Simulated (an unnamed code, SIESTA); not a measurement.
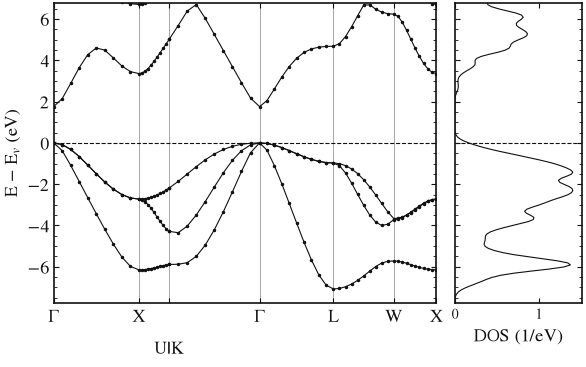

Band structure and density of states. Energies are counted from the top of the valence band. The DOS curve is built from the levels of the k mesh with Gaussians 0.55 eV wide, which also blur the band edges; ripples of that width can come from the mesh.

Which of these calculations gave it?
A. zincblende GaN, space group F-43m (No. 216), 2 atoms in the primitive cell, relaxed with r2SCAN (cubic a = 4.498 Å); PBE
B. MoS$_{2}$, space group R-3m, 3 atoms in the primitive cell (a = 3.171 Å, c = 18.345 Å (hexagonal axes)); PBEsol
C. CaCl$_{2}$, space group Pnnm, 6 atoms in the cell (a = 6.24 Å, b = 6.43 Å, c = 4.20 Å, α = 90.00°, β = 90.00°, γ = 90.00°); PBEsol

A. The bands leave a gap. The gap along this path is 1.76 eV and direct: both edges lie at Γ. Three bands meet at the valence-band top at Γ: it is triply degenerate (spin aside). The top valence band spans 3.7 eV and the lowest conduction band 4.9 eV. A face-centred cubic lattice: the path Γ–X–U|K–Γ–L–W–X runs through the special points of its Brillouin zone.

Method: PBE, unnamed-code PAW set, no spin polarisation, no spin-orbit coupling, 10×10×10 k mesh, 420 eV cutoff, Fermi-Dirac smearing of 0.02 eV (unnamed code).

LDA, GGA and most meta-GGA functionals understate gaps. The cell is at 6 GPa in this functional. The usual form of GaN is wurtzite.

Wall times: PBE band structure in the unnamed code (2 atoms), 1.6 s on 4 threads of Arm Neoverse V1; PBEsol band structure in the unnamed code (3 atoms), 11 s on 2 threads of Intel Xeon 6975P-C (Granite Rapids). The hosts were shared with other jobs. The unnamed code was a development build.
